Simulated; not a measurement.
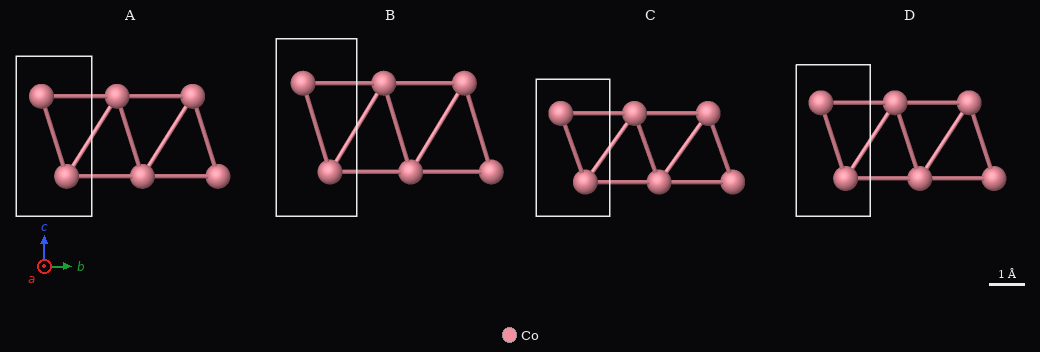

4 geometries from one relaxation of crystalline Co (a generated structure, set up in P6_3/mmc) (coarse preliminary run), in shuffled order. A ball-and-stick model of the cell of the calculation, repeated 1 × 3 × 1 with one cell outlined, seen along the a axis.

Case: Cd → Co on all its sites, cell and atoms relaxed.

These are results of an electronic-structure code, DFT PBEsol, scalar-relativistic, plane waves, PAW, not measurements. (plane-wave cutoff 420 eV; k-point mesh 12 × 12 × 4; occupations gaussian; smearing width 0.1 eV; collinear spin; cell and atoms relaxed; force threshold 0.05 eV/Å; at most 60 steps)

Order the frames from highest to lowest energy.

B, A, D, C. They are steps 0, 2, 3, 8, at +1048 meV per atom, +333 meV per atom, +125 meV per atom relative to the last. After 7 accepted moves (8 points after the start) the energy has fallen by 1048 meV per atom. All forces vanish by symmetry, so only the cell relaxes. Pressure: −35.03 GPa at the start and −0.14 GPa at the end. The SCF was repeated once at an unchanged geometry on a basis and grid sized afresh for the cell, which shifted the energy by 2.7 meV per atom at most. No atom moves by more than 0.005 Å relative to the cell. The drawn cell changes as follows: a = b 2.691 → 2.459 Å (−8.6 %), c 5.127 → 3.966 Å (−22.7 %); the volume changes by −35.4 %. Among the contacts that change: Co–Co 2.997 → 2.438 Å, Co–Co 2.691 → 2.459 Å. The space group stays P6_3/mmc (No. 194). Cost: 55 s on 1 thread of Arm Neoverse V1, with other jobs on the host, peak memory 0.34 GiB.
